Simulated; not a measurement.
**YbGa$_{15}$O$_{24}$: single-point calculation (part 4 of 4)**

The same run, continued: YbGa$_{15}$O$_{24}$ (defect cell, 40 atoms in the cell); DFT PBE+U, scalar-relativistic, plane waves, PAW, Ueff = 6 eV on Yb f, spin-polarised; cutoff 420 eV, 1×1×1 k-mesh, Gaussian smearing of 0.02 eV, collinear spins. The structure derives from a Materials Project entry. It belongs to a series of runs on one base structure; here: search for the state of the open shells.

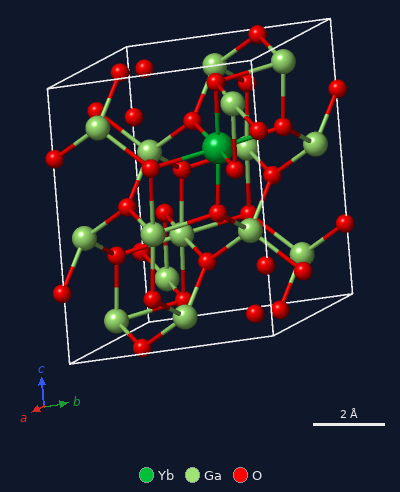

**Figure 1.** The structure (ball-and-stick view of the cell of the calculation, seen slightly off an axis). An atom can appear more than once, as a periodic image.

File populations.tsv, continued:
```
9	Ga	2_3D	-	4.991619	4.991592
10	Ga	0_4S	-	0.374106	0.373998
10	Ga	1_4P	-	0.610568	0.610482
10	Ga	2_3D	-	4.991613	4.991585
11	Ga	0_4S	-	0.373132	0.373214
11	Ga	1_4P	-	0.609883	0.609931
11	Ga	2_3D	-	4.991589	4.991566
12	Ga	0_4S	-	0.372794	0.372779
12	Ga	1_4P	-	0.608550	0.608507
12	Ga	2_3D	-	4.991480	4.991446
13	Ga	0_4S	-	0.375738	0.375758
13	Ga	1_4P	-	0.607837	0.607861
13	Ga	2_3D	-	4.991629	4.991629
14	Ga	0_4S	-	0.372742	0.372787
14	Ga	1_4P	-	0.607109	0.607173
14	Ga	2_3D	-	4.991580	4.991566
15	Ga	0_4S	-	0.371930	0.371984
15	Ga	1_4P	-	0.613382	0.613405
15	Ga	2_3D	-	4.991578	4.991562
16	O	0_2S	-	0.808390	0.806828
16	O	1_2P	-	2.494783	2.485532
17	O	0_2S	-	0.819588	0.819603
17	O	1_2P	-	2.505394	2.505199
18	O	0_2S	-	0.820447	0.820442
18	O	1_2P	-	2.505375	2.505256
19	O	0_2S	-	0.819790	0.819804
19	O	1_2P	-	2.505663	2.505687
20	O	0_2S	-	0.820079	0.820089
20	O	1_2P	-	2.505139	2.505149
21	O	0_2S	-	0.820553	0.820581
21	O	1_2P	-	2.504576	2.504453
22	O	0_2S	-	0.820158	0.820180
22	O	1_2P	-	2.503374	2.503329
23	O	0_2S	-	0.819639	0.819657
23	O	1_2P	-	2.506168	2.506021
24	O	0_2S	-	0.835326	0.835337
24	O	1_2P	-	2.480776	2.480661
25	O	0_2S	-	0.821538	0.819684
25	O	1_2P	-	2.492907	2.486217
26	O	0_2S	-	0.820379	0.818631
26	O	1_2P	-	2.492711	2.485589
27	O	0_2S	-	0.835325	0.835339
27	O	1_2P	-	2.480769	2.480645
28	O	0_2S	-	0.818605	0.816772
28	O	1_2P	-	2.492426	2.483622
29	O	0_2S	-	0.835451	0.835472
29	O	1_2P	-	2.481188	2.481193
30	O	0_2S	-	0.835577	0.835576
30	O	1_2P	-	2.481187	2.481013
31	O	0_2S	-	0.835822	0.835843
31	O	1_2P	-	2.480536	2.480413
32	O	0_2S	-	0.827950	0.827969
32	O	1_2P	-	2.498833	2.498914
33	O	0_2S	-	0.830065	0.830092
33	O	1_2P	-	2.497368	2.497428
34	O	0_2S	-	0.828531	0.828531
34	O	1_2P	-	2.498838	2.498862
35	O	0_2S	-	0.829441	0.829456
35	O	1_2P	-	2.498069	2.497992
36	O	0_2S	-	0.829365	0.829393
36	O	1_2P	-	2.498824	2.498624
37	O	0_2S	-	0.815809	0.813988
37	O	1_2P	-	2.494816	2.483241
38	O	0_2S	-	0.816347	0.814492
38	O	1_2P	-	2.495177	2.483651
39	O	0_2S	-	0.829181	0.829204
39	O	1_2P	-	2.498843	2.498623
```

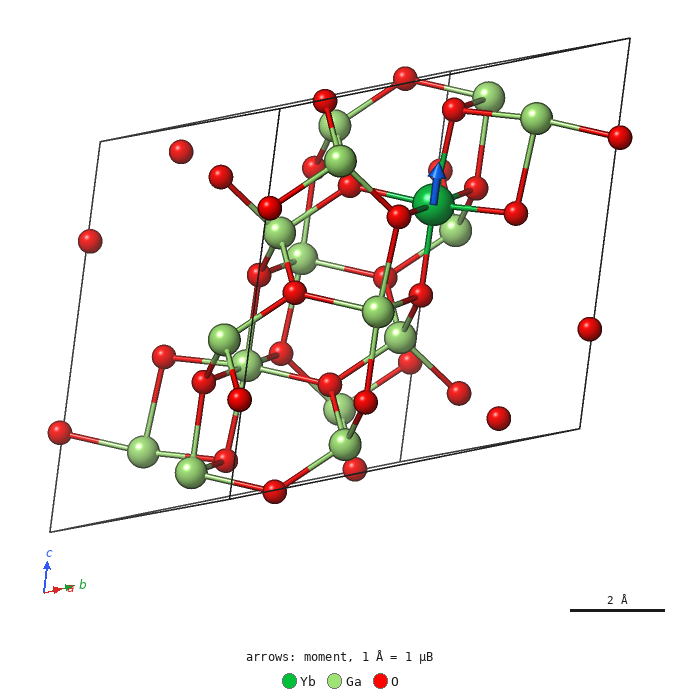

**Figure 2.** Magnetic moments of the sites as blue arrows (ball-and-stick view of the cell of the calculation, seen at an oblique angle); small moments hardly show. The run is collinear, so the axis drawn is arbitrary. Site moments: Yb1 (0.95 μB). They are counted near the atoms and needn't add up to the moment of the cell. Atoms are counted from 1 in the order of the input.

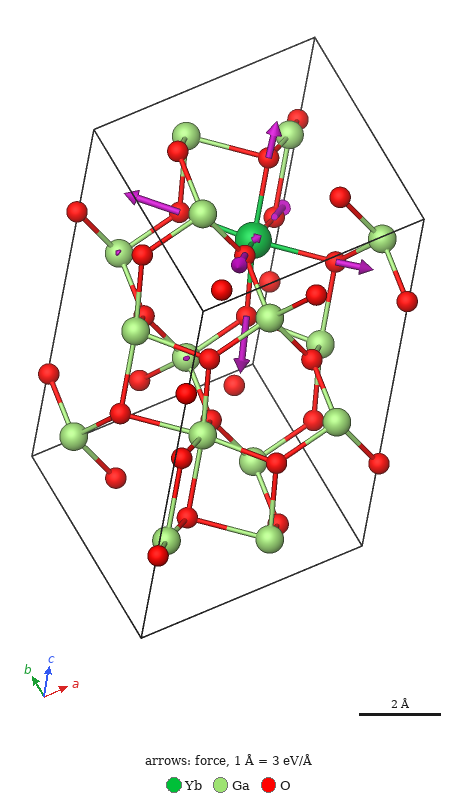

**Figure 3.** Forces on the atoms as pink arrows (ball-and-stick view of the cell of the calculation, seen at an oblique angle); the smallest are left out. The largest act on O38, O39 (4.41 eV/Å); O17 (4.38 eV/Å); O29 (3.74 eV/Å); O27 (2.91 eV/Å), among others. Atoms are counted from 1 in the order of the input and aren't labelled in the picture. 

Run time: a run of the PBE+U single point behind this (40 atoms in its input) took 36 s of wall time on 8 threads of Arm Neoverse V1, with a peak memory of 1 GiB. The command was `dft run input.yaml --threads 8 --pin off --max-ram 16384MiB --backend cpu --events-out ev --progress --plain --runs-dir out`. The host was shared, and the program was a development build.
